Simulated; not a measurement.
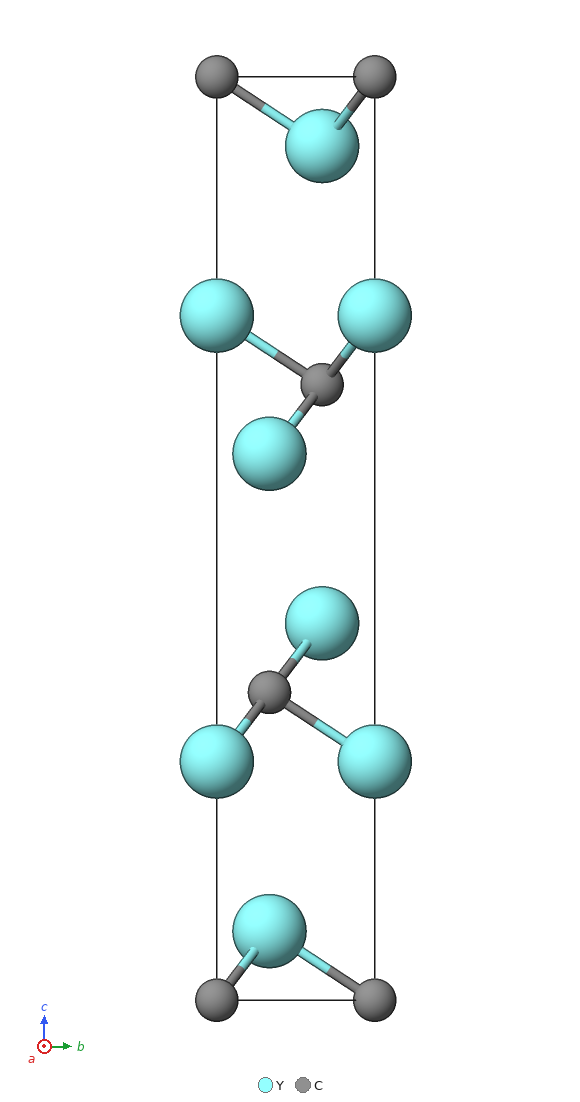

A ball-and-stick rendering, viewed along the a axis. Atoms at the boundary of the conventional unit cell (the box) are drawn once for each face, edge or corner they touch.

The box has a = 3.49 Å, b = 3.49 Å, c = 17.68 Å, α = 90.00°, β = 90.00°, γ = 120.00°.

Connected in the drawing: C–Y up to 3.04 Å (cut-off distances).

The composition is Y2C.

> Which Bravais lattice does it have?

Rhombohedral (trigonal R) lattice; the crystal system is trigonal.

> What are the neighbours of Y?

Each Y has three C in a trigonal pyramidal arrangement at about 2.4 Å.

> How do the bonded atoms link up through the crystal?

The contacts within bonding distance build Y2C layers parallel to (001).

Provenance: a structure as deposited in the Crystallography Open Database. It was relaxed with DFT LDA, scalar-relativistic, plane waves, PAW under a constraint or pressure on the cell, so some stress remains.

Cost: the LDA cell relaxation behind this (3 atoms in its input) took 1.9 min of wall time on one thread of Arm Neoverse V1, with a peak memory of 0.46 GiB. The host was shared, and the program was a development build.
